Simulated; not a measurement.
System: fluorite-type NiSi₂, space group Fm-3m (No. 225), 3 atoms in the primitive cell.

```
Ni Si
1.0
     0.00000    2.70300    2.70300
     2.70300    0.00000    2.70300
     2.70300    2.70300    0.00000
Ni Si
1 2
Direct
  0.00000 0.00000 0.00000
  0.75000 0.75000 0.75000
  0.25000 0.25000 0.25000
```

Computed with an electronic-structure code: r2SCAN, all-electron LAPW, collinear spin, ferromagnetic start that ends with little or no moment, no spin-orbit coupling, 9×9×9 k mesh, Fermi-Dirac smearing of 0.05 eV.

What will the band structure look like? The path is Γ–X–W–K–Γ–L–U–W.

A metal: bands cross the Fermi level along this path. Bands cross the Fermi level on Γ–X, X–W, K–Γ and Γ–L, and not on W–K, L–U and U–W. At X the nearest levels lie 0.38 eV below and 1.49 eV above the Fermi level.

Bands are joined in order of energy, so crossings between the computed points show as kinks or gaps.

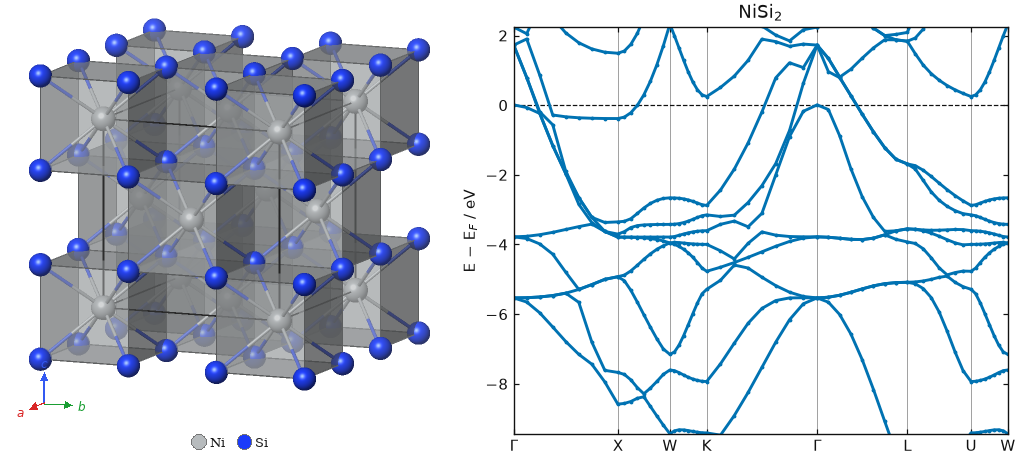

Band structure, beside the structure. Energies are counted from the Fermi level. The path runs straight from each named point to the next.

The r2SCAN band structure behind this (3 atoms in its input) took 18 s (wall time) on 4 threads of Intel Xeon Platinum 8488C (Sapphire Rapids), with a peak memory of 0.63 GiB. The host was shared, and the program was a development build.
